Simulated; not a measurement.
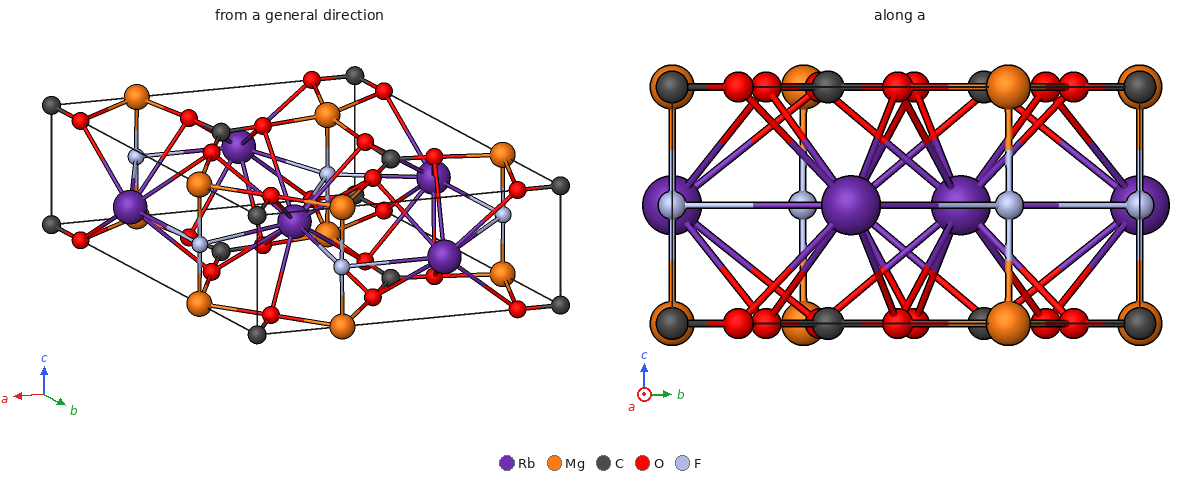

Ball-and-stick drawing of the structure, looking from a general direction and along the a axis. The edges of the conventional unit cell are marked.

Bonding distances used: C–O up to 1.65 Å, F–Mg up to 2.53 Å, F–Rb up to 3.60 Å, Mg–O up to 2.55 Å, O–Rb up to 3.72 Å (cut-off distances).

**What ratio of elements does the structure have?**

RbMgCO3F. The cell holds 3 Rb, 3 Mg, 3 C, 9 O, 3 F, counting shared atoms by their share.

**Give the crystal system and centring.**

Primitive hexagonal.

**What is C bonded to?**

Each C has three O in a trigonal planar arrangement.

**To which atoms is each Rb bonded?**

Ten O and three F.

The starting point was a structure listed in the Materials Project. Earlier steps of the study may have refined or changed the cell and positions. It was the input of a calculation with the program.

At this level of theory the cell isn't at rest (stretched, at -8 GPa and force components up to 0.9 eV/Å), so its distances can differ from those at equilibrium, the more so the softer the solid.

The run behind this (21 atoms in its input) took 47 s of wall time on one thread of Arm Neoverse V2. The command was `dft run input.yaml --threads 1 --pin off --max-ram 2560MiB --backend cpu --events-out ev --progress --plain --runs-dir out`. The host was shared with other jobs. The program was a development build.
